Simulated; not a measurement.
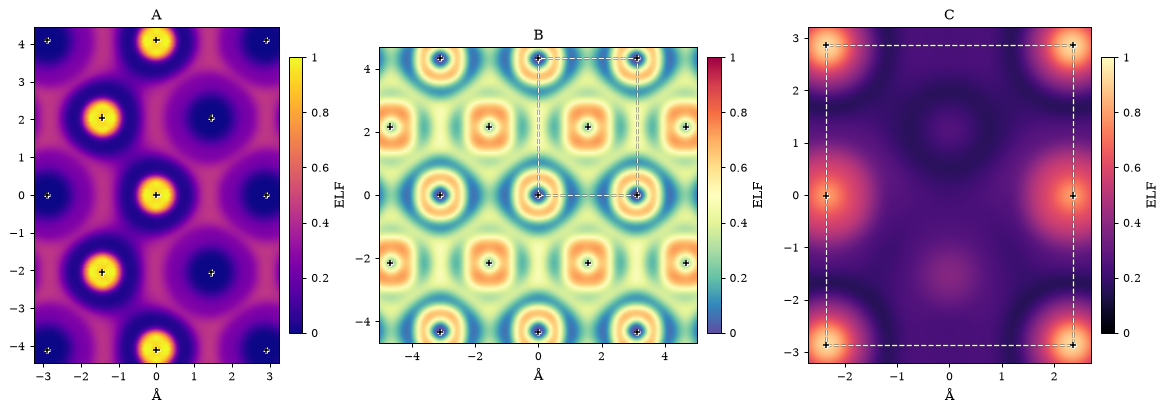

The ELF of 3 systems, each on a plane through atoms (crosses mark nuclei in the plane).

All numbers below come from DFT PBEsol, scalar-relativistic, plane waves, PAW.

System 1: TiOs, the (110) plane of the conventional cell. Space group P4/mmm; changed on purpose from its base cell (strain along c alone, the other axes held, atoms relaxed: +2.0 %); computed pressure about −5 GPa in this cell; computed without spin polarisation.

```yaml
crystal:
  lattice:
    - [3.06207, 0.00000, 0.00000]
    - [0.00000, 3.06207, 0.00000]
    - [0.00000, 0.00000, 3.12331]
  atoms:
    - { symbol: Ti, position: [0.50000, 0.50000, 0.50000] }
    - { symbol: Os, position: [0.00000, 0.00000, 0.00000] }
```

System 2: LiZn, the (011) plane of the conventional cell. Space group Fd-3m; changed on purpose from its base cell (volume × 0.88); computed pressure about 8 GPa in this cell.

```
Li Zn
1.0
     5.80232    0.00000    0.00000
     0.00000    5.80232    0.00000
     0.00000    0.00000    5.80232
Li Zn
8 8
Direct
  0.00000 0.00000 0.00000
  0.50000 0.50000 0.00000
  0.50000 0.00000 0.50000
  0.00000 0.50000 0.50000
  0.25000 0.25000 0.25000
  0.75000 0.75000 0.25000
  0.75000 0.25000 0.75000
  0.25000 0.75000 0.75000
  0.50000 0.00000 0.00000
  0.00000 0.50000 0.00000
  0.00000 0.00000 0.50000
  0.50000 0.50000 0.50000
  0.75000 0.25000 0.25000
  0.25000 0.75000 0.25000
  0.25000 0.25000 0.75000
  0.75000 0.75000 0.75000
```

System 3: CdAu, the (011) plane of the conventional cell. Space group Pmma; changed on purpose from its base cell (volume × 0.94, shape and atoms relaxed); computed pressure about 9 GPa in this cell.

```yaml
crystal:
  lattice:
    - [4.70647, 0.00000, 0.00000]
    - [0.00000, 2.96932, 0.00000]
    - [0.00000, 0.00000, 4.88908]
  atoms:
    - { symbol: Cd, position: [0.25000, 0.00000, 0.31129] }
    - { symbol: Cd, position: [0.75000, 0.00000, 0.68871] }
    - { symbol: Au, position: [0.25000, 0.50000, 0.81425] }
    - { symbol: Au, position: [0.75000, 0.50000, 0.18575] }
```

### Match each panel to its system.

Panel A is system 2, LiZn: the plane holds Li and Zn. Zn–Zn (2.51 Å): the ELF is about 0.35 at the midpoint. Panel B is system 1, TiOs: the plane holds Ti and Os. Ti–Os (2.67 Å): the ELF is about 0.35 at the midpoint. Panel C is system 3, CdAu: the plane holds Cd and Au. Cd–Au (2.87 Å): the ELF is about 0.20 at the midpoint: no localised pair shows between them.

Wall time of the runs: PBEsol single point (2 runs, 2 to 4 atoms), 1.5 to 17 s each; PBEsol fixed-volume relaxation (4 atoms), 47 s. They ran on one thread of AMD EPYC 7R43 (Zen 3) or AMD EPYC 9R45 (Zen 5). Launch command: `dft run input.yaml --threads 1 --pin off --max-ram 2560MiB --backend cpu --events-out ev --progress --plain --runs-dir out`. Each time covers all that its run computed. The hosts were shared, so the times are rough. The program was a development build.
